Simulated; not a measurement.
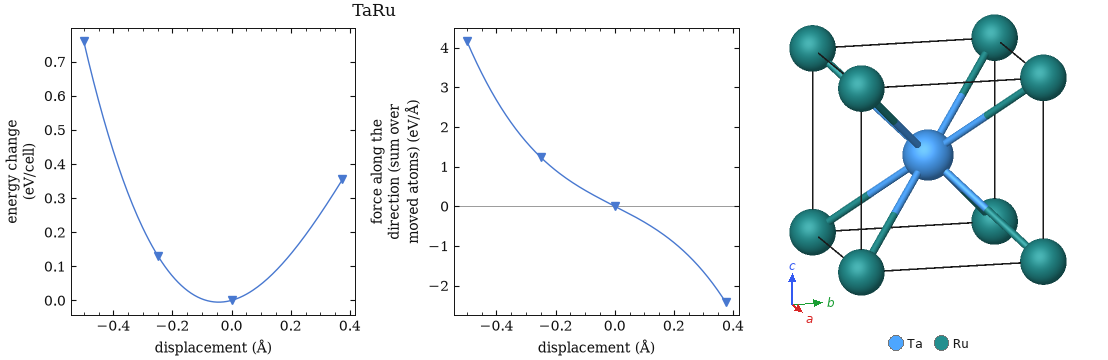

The figure shows the energy change and force along the direction (sum over moved atoms) against displacement for TaRu, space group Pm-3m (No. 221). The cell is drawn beside the plot.

Starting cell:
```
CELL_PARAMETERS angstrom
3.18700 0.00000 0.00000
0.00000 3.18700 0.00000
0.00000 0.00000 3.18700
ATOMIC_POSITIONS crystal
Ta 0.50000 0.50000 0.50000
Ru 0.00000 0.00000 0.00000
```

Method: all atoms of one element of a crystal moved along a line, all else fixed, by plane-wave density functional theory with PAW datasets, free energies less that of the undisturbed cell; scalar-relativistic. Level: PBEsol, no spin polarisation.

wave cutoff 420 eV; k mesh 16×16×16; occupations Gaussian; smearing width 0.15 eV; k shift (0, 0, 0) (mesh steps); start as given; moved element Ru; direction (−0.5774, −0.5774, −0.5774) (Cartesian unit vector).

Is the given structure stable along this path?

Yes: the energy rises on both sides of the starting structure, which is therefore a minimum along this path.

How does the force along the direction (sum over moved atoms) vary with displacement?

It falls from 4.16 eV/Å at displacement −0.500 Å to −2.42 eV/Å at 0.375 Å, and changes sign near 0.00 Å.

Caveats: reference crystal is not relaxed.

The computed values:

| displacement (Å) | energy change (eV/cell) | force along the direction (sum over moved atoms) (eV/Å) |
| --- | --- | --- |
| −0.500 | 0.7596 | 4.16 |
| −0.250 | 0.1315 | 1.23 |
| 0.000 | 0.0000 | 0.00 |
| 0.375 | 0.3546 | −2.42 |

Timing: 4 of the runs behind this (PBEsol single point; inputs of 2 atoms) took 6.8 to 19 s of wall time each, on one thread of Arm Neoverse V1 (where recorded). Some hosts were shared with other jobs. The program was a development build.
